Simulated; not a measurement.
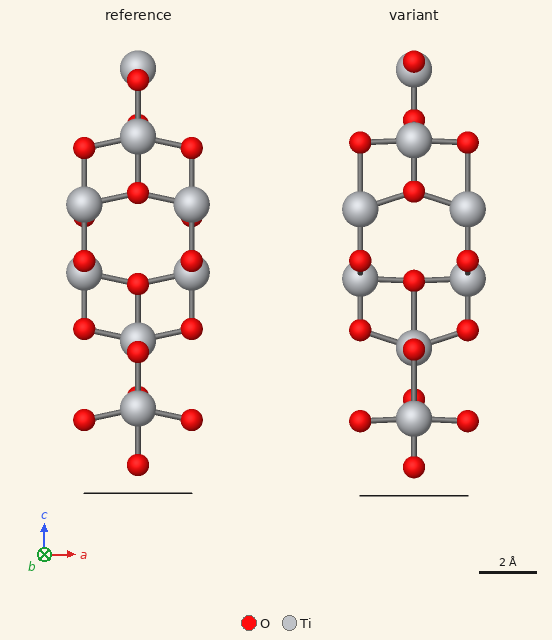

Left: a (0 0 1) slab of TiO$_{2}$ as cut from the relaxed bulk. Right: the same structure after one change, at the same scale. The picture is a ball-and-stick view of the 1 × 2 repeat of the cell, outlined in the plane, without the vacuum, seen along the b axis.

The calculation used DFT PBEsol, scalar-relativistic, plane waves, PAW. Settings: plane-wave cutoff 420 eV; occupations gaussian; no spin polarisation. The k-mesh is chosen for each cell (10×10×10, 7×7×1). Smearing widths differ between the runs.

The atoms of the slab are relaxed at the bulk's in-plane cell.

Q: And its effect?

A: The surface energy (mean of the two faces) falls from 5.83 to 4.84 J/m². The top spacing, between the Ti and O planes, goes from 0.40 to -0.27 Å (−167.6 %), the bottom one (O to O) from 1.58 to 1.62 Å (+2.5 %). The cell stays as it was. The largest move relative to the structure's centre is that of an O atom, 0.65 Å along the normal (+c). Largest moves by element: O 0.65 Å, Ti 0.36 Å. Some distances before and after: O–Ti 1.982 → 1.704 to 2.762 Å, O–Ti 1.928 → 1.886 to 2.013 Å. Contacts break: O–Ti (1.98 → 2.76 Å).

Wall-clock times, where recorded: PBEsol single point (2 runs, 6 to 18 atoms), 9.2 to 80 s each; PBEsol relaxation (18 atoms), 14 min. They ran on 2 threads of Arm Neoverse V1. The times give a sense of scale, and aren't a controlled comparison. The hosts were shared, and the program was a development build.
